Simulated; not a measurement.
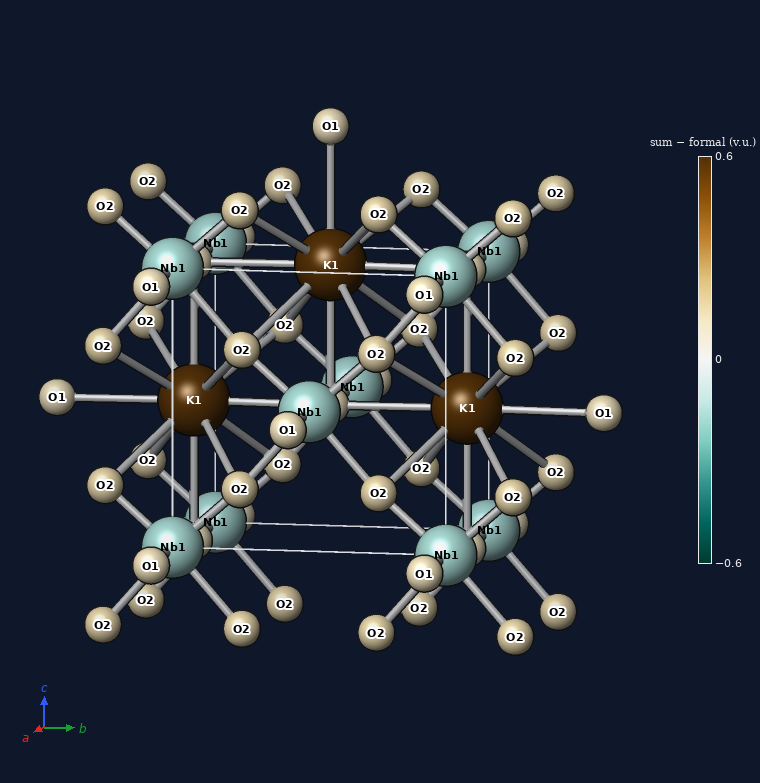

Atoms of KNbO₃ in space group Amm2 coloured by their computed bond-valence sum less the size of their formal valence (view slightly off an axis).

Bond valence s = exp((R0 − d)/b), R0 fitted to published crystal structures with b = 0.37 Å; R0 in Å: K+–O 2.088; Nb5+–O 1.908.

Source of the atomic positions: a calculation's input that goes back to an entry of the Crystallography Open Database (an earlier step may have relaxed or displaced it).

```
CELL_PARAMETERS angstrom
3.97100 0.00000 0.00000
0.00000 5.69700 0.00000
0.00000 0.00000 5.72000
ATOMIC_POSITIONS crystal
K 0.50000 0.50000 0.98300
Nb 0.00000 0.00000 0.00000
O 0.50000 0.50000 0.47900
O 0.00000 0.75400 0.21500
O 0.00000 0.24600 0.21500
K 0.50000 0.00000 0.48300
Nb 0.00000 0.50000 0.50000
O 0.50000 0.00000 0.97900
O 0.00000 0.25400 0.71500
O 0.00000 0.74600 0.71500
```

Site labels: K1 at 0.500, 0.500, 0.983; Nb1 at 0.000, 0.000, 0.000; O1 at 0.500, 0.500, 0.479; O2 at 0.000, 0.754, 0.215.

Which site departs most from its formal valence?

Answer. K1, whose sum is 1.59 against 1: it is overbonded, its bonds being short for the ion.

Give the sums of all sites.

Answer.
| site | x, y, z | formal valence | bond-valence sum | difference |
| --- | --- | --- | --- | --- |
| K1 | 0.500, 0.500, 0.983 | +1 | 1.59 | 0.59 |
| Nb1 | 0.000, 0.000, 0.000 | +5 | 4.84 | -0.16 |
| O1 | 0.500, 0.500, 0.479 | −2 | 2.12 | 0.12 |
| O2 | 0.000, 0.754, 0.215 | −2 | 2.15 | 0.15 |

Is the structure strained by this measure?

Answer. The global instability index (root mean square of the differences over all atoms) is 0.30 v.u.: above 0.2, which by the usual rule of thumb marks a strained structure, or a parameter that doesn't suit the bond. The cell was not relaxed for this table, and a volume that is off by a few per cent shifts all sums together.

Cost: the PBEsol single point behind this (5 atoms in its input) needed 18 s (wall time) on one thread (processor not recorded). The program was a development build.
